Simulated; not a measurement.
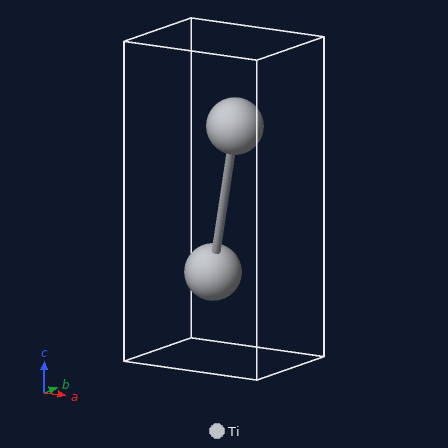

System: a slab cut from Ti (slab content Ti₇), space group P6_3/mmc (No. 194). The picture shows the bulk cell.

Starting cell:
```
CELL_PARAMETERS angstrom
2.93846 0.00000 0.00000
-1.46923 2.54478 0.00000
0.00000 0.00000 4.65063
ATOMIC_POSITIONS crystal
Ti 0.33333 0.66667 0.25000
Ti 0.66667 0.33333 0.75000
```

How it was computed, with an electronic-structure code: spacing and rumpling of the atomic planes of a slab cut from the relaxed bulk cell along the Miller plane (conventional indices), bottom to top, after all atoms relax, plane waves with PAW datasets, Γ-centred k mesh. Level: PBE, no spin polarisation.

space group in which the indices count 194; Miller index h 0; Miller index k 0; Miller index l 1; top plane Ti; bottom plane Ti; planes 7; surface cell (1, 1); slab thickness as cut 13.95 Å; vacuum 15 Å; surface area 7.478 Å²; surface a 2.938 Å; surface b 2.938 Å; surface angle 120 °; slab atoms 7; wave cutoff 420 eV; k mesh 12×12×1; occupations Gaussian; smearing width 0.1 eV; boundary dipole corrected.

Predict the spacing change of each pair of planes. The cases: 1–2; 2–3; 3–4; 4–5; 5–6; 6–7.

The least value, −0.164 Å, is that of 1–2 and 6–7, and the largest, 0.068 Å, that of 2–3 and 5–6.

```csv
pair of planes,spacing change (Å),spacing to next (Å)
1–2,-0.164,2.161
2–3,0.068,2.394
3–4,-0.016,2.310
4–5,-0.016,2.310
5–6,0.068,2.394
6–7,-0.164,2.161
```

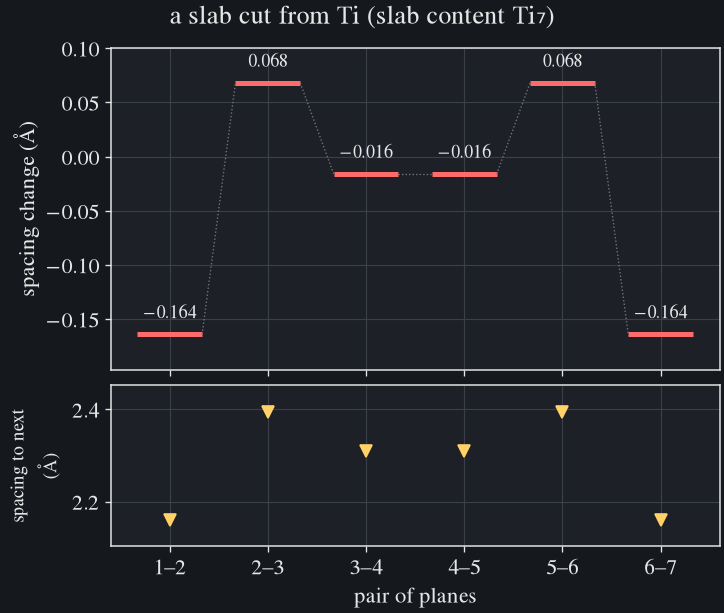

Caveats: xc potential rough in thin density.

Wall-clock times: PBE single point (2 runs, 2 to 7 atoms), 2.1 to 18 s each; PBE cell relaxation (2 atoms), 36 s; PBE relaxation (7 atoms), 67 s. They ran on one thread of various AMD EPYC, Arm Neoverse and Intel Xeon processors. Launch command: `dft run input.yaml --threads 1 --pin off --max-ram 2560MiB --backend cpu --events-out ev --progress --plain --runs-dir out`. Each time covers all that its run computed. The hosts were shared, so the times are rough. The program was a development build.
